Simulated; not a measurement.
# FeAgO2: the cost of one run

Program: an electronic-structure code. Level of theory: DFT PBE+U (U_eff = 4 eV on Fe 3d), scalar-relativistic, plane waves, PAW. These are calculated values, not measurements.

## (1) The structure to begin with

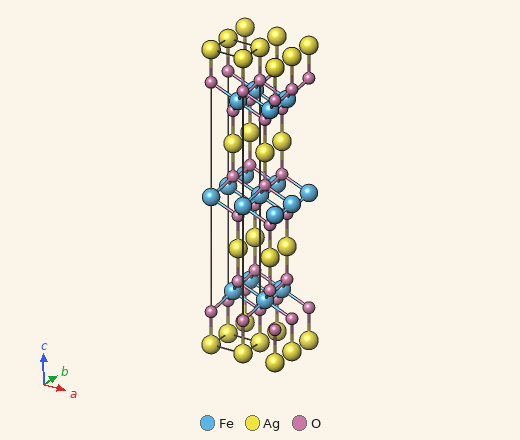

Start, viewed slightly off an axis; iron blue, silver yellow, oxygen pink. 2×2×1 cells are drawn. Atoms on the faces are drawn again on the opposite ones. The cell drawn here is the conventional one.

As a file:

```
CELL_PARAMETERS angstrom
1.51955 0.87731 6.19667
-1.51955 0.87731 6.19667
0.00000 -1.75463 6.19667
ATOMIC_POSITIONS crystal
Fe 0.50000 0.50000 0.50000
Ag 0.00000 0.00000 0.00000
O 0.11120 0.11120 0.11120
O 0.88880 0.88880 0.88880
```

The moments start at Fe 5.00 μB.

## (2) First run, at the start cell

input.yaml

```yaml
crystal:
  lattice:
    - [1.51955, 0.8773126015, 6.1966666667]
    - [-1.51955, 0.8773126015, 6.1966666667]
    - [0.0, -1.7546252031, 6.1966666667]
  atoms:
    - { symbol: Fe, position: [0.5, 0.5, 0.5], spin: 5.0 }
    - { symbol: Ag, position: [0.0, 0.0, 0.0] }
    - { symbol: O, position: [0.1112, 0.1112, 0.1112] }
    - { symbol: O, position: [0.8888, 0.8888, 0.8888] }
basis:
  ecutwfc: 420
  ecutrho_ratio: 4
kpoints:
  mp_grid: { grid: [5, 5, 5] }
hamiltonian:
  xc: pbe
  hubbard: { sites: [{ species: Fe, l: d, u_eff: 4.0 }] }
scf:
  occupations: { method: gaussian, width: 0.05 }
output:
  forces: true
  stress: true
  eigenvalues: true
  populations: true
  hubbard: { sites: [{ species: Fe, l: d }] }
magnetization:
  spin_polarized: true
```

Run with:

```bash
> dft run input.yaml --threads 2 --pin off --max-ram 5120MiB --backend cpu --events-out ev --progress --plain --runs-dir out
```

What time and memory should one allow on 2 threads of Arm Neoverse V2, shared host?

About 3.5 s, with a peak of 0.39 GiB.
